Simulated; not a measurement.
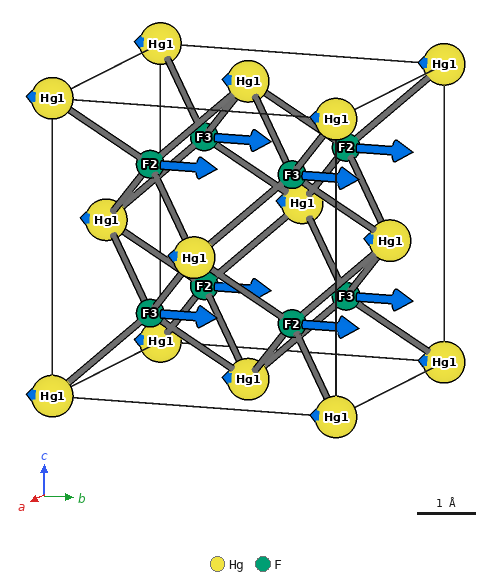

Phonons of a crystal of HgF2 relaxed at 25 GPa, space group Fm-3m (No. 225), at the zone centre. The optical levels lie at 290 (×3), 324 (×3) cm⁻¹. One mode is drawn. The blue arrows give the relative displacements of the atoms. Style: ball-and-stick. Shown: the conventional cell (4 times the calculation's cell), slightly off an axis. Lengths and directions refer to the drawn axes.

Level of theory: DFT PBEsol, scalar-relativistic, plane waves, PAW. Set-up: plane-wave cutoff 420 eV; k-point mesh 10 × 10 × 10; occupations fixed; target pressure 25 GPa; no spin polarisation.

Frequencies are those without the non-analytic (LO–TO) term.

Which of these frequencies is the drawn mode's?

The level at 290 cm⁻¹. This is the T₁u mode (triply degenerate; one member of the set is drawn), the lowest optical level, infrared-active by symmetry. The F sublattice moves against the Hg sublattice, along b; the kinetic energy is shared as F 84 %, Hg 16 %. Its infrared intensity is 16 (D/Å)²/amu for the set. The value is the transverse one; the longitudinal partner lies at 407 cm⁻¹.

The PBEsol phonon run behind this took 69 s of wall time on one thread of Intel Xeon 6975P-C (Granite Rapids). Command: `dft run input.yaml --threads 1 --pin off --max-ram 1228MiB --backend cpu --events-out ev --progress --plain --runs-dir out`. The host was shared with other jobs. The program was a development build.
